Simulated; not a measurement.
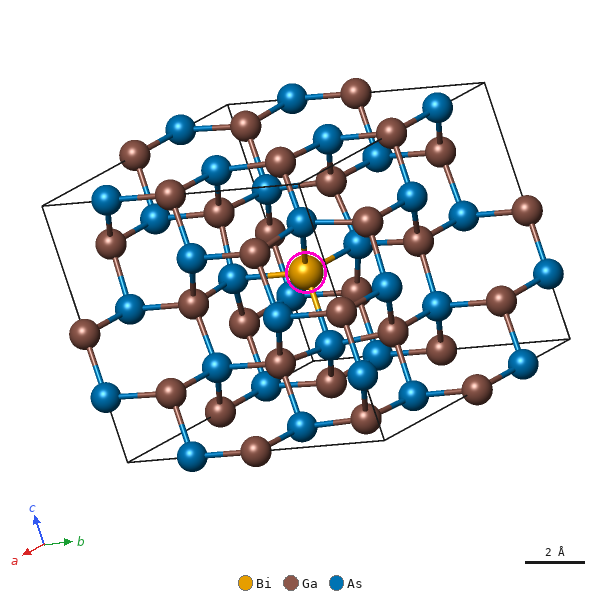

This ball-and-stick model is shown from a general direction. One supercell is outlined, and atoms on its boundary appear in each equivalent place. The host is GaAs, in a cell of 32 sites, and the cell is neutral. A ring marks the defect's site.

### Spot the defect.

Bismuth on a gallium site (a substitutional impurity). It is bonded to four As in a tetrahedral arrangement at about 2.8 Å.

The atoms were relaxed in the host's cell with the program, DFT PBEsol, scalar-relativistic, plane waves, PAW.

Timing: the PBEsol relaxation behind this (32 atoms in its input) needed 67 s on 8 threads of Arm Neoverse V1, with a peak memory of 2.3 GiB. The machine was shared, so the time is rough. The program was a development build.
